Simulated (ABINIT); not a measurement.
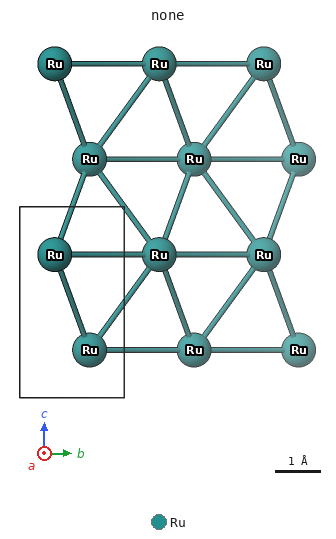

Solid Ru (set up in P6_3/mmc), relaxed (cell and atoms) with several dispersion corrections. The picture shows the result with none. The picture is a ball-and-stick view of the cell of the calculation, repeated 1 × 3 × 2 with one cell outlined, seen along the a axis.

Computed with ABINIT 10.8.3: PBE, JTH PAW PBE v2.0. Set-up: plane-wave cutoff 408.2 eV; k-point mesh 11 × 11 × 6; occupations fermi-dirac; smearing width 0.05 eV; no spin polarisation.

```json
{"dispersion correction": "none", "volume (Å³/atom)": "13.767", "a (Å)": "2.719", "c (Å)": "4.300"}
{"dispersion correction": "D2", "volume (Å³/atom)": "13.287", "a (Å)": "2.688", "c (Å)": "4.248"}
{"dispersion correction": "D3", "volume (Å³/atom)": "13.437", "a (Å)": "2.697", "c (Å)": "4.267"}
{"dispersion correction": "D3(BJ)", "volume (Å³/atom)": "?", "a (Å)": "?", "c (Å)": "?"}
```

Question: One row is withheld. What does the calculation give there?

Answer: With D3(BJ) the volume falls between D3 (13.437) and none (13.767). The calculation gives 13.444 Å³/atom (a = 2.697 Å, c = 4.269 Å). In order of volume: D2 < D3 < D3(BJ) < none; the spread is 3.6 %.

Each member starts from this one structure; whether another phase lies lower wasn't checked.

Wall time of the runs with 2 atoms in the input: PBE+D3 cell relaxation, 70 s; PBE+D3(BJ) cell relaxation, 71 s; PBE+D2 cell relaxation, 73 s; PBE cell relaxation, 74 s. They ran on one thread of Arm Neoverse V1. Launch command: `abinit run.abi > log 2>&1`. This isn't a like-for-like benchmark. The hosts were shared with other jobs.
